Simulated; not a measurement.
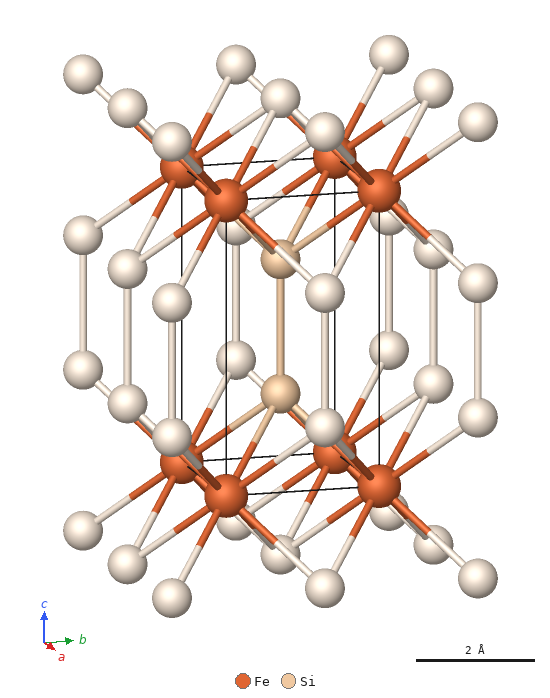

The image is a ball-and-stick drawing of a crystal, viewed slightly off an axis. The conventional unit cell is drawn as a box. Periodic images bonded to atoms of the box are shown as well, in fainter colours. Cell: a = 2.70 Å, b = 2.70 Å, c = 5.14 Å, α = 90.00°, β = 90.00°, γ = 90.00°.

It derives from a structure as deposited in the Crystallography Open Database. Earlier steps of the study may have refined or changed the cell and positions. An electronic-structure calculation with the program was run on it.

> What can be read from this drawing?

Its composition is FeSi2. It is primitive tetragonal, space group P4/mmm (No. 123). Atoms per cell: 3 (1 Fe, 2 Si). Fe bonds to eight Si in a cubic arrangement at about 2.4 Å. The coordination shell of Si holds four Fe and one Si (about 2.4 Å to Fe, 2.3 Å to Si). Some metal-metal contacts may not be counted. The bonds build a three-dimensional framework.

Method used: DFT PBE, scalar-relativistic, plane waves, PAW. It ran with a kinetic-energy cutoff of 420 eV, an 18×18×10 k-point grid, Gaussian smearing of 0.1 eV, no spin polarisation (a spin-restricted run, not always the ground state).

> Predict the gap.

No gap: in this calculation bands cross the Fermi level.

> What net charge does each kind of atom have (Bader)?

Fe -0.45 e; Si +0.23 e.

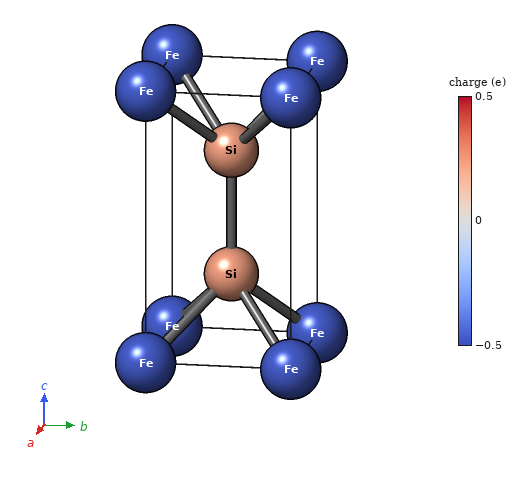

The atoms coloured by those charges. The run's cell of 3 atoms is drawn.

> Is the structure relaxed at this level of theory?

Yes. The largest force is 0.01 eV/Å. The pressure is 0.0 GPa, close to zero.

The PBE single point behind this (3 atoms in its input) took 65 s on one thread of Intel Xeon Platinum 8259CL (Skylake/Cascade Lake), with a peak memory of 0.57 GiB. Command: `dft run input.yaml --threads 1 --pin off --max-ram 2560MiB --backend cpu --events-out ev --progress --plain --runs-dir out`. The host was shared with other jobs. The program was a development build.
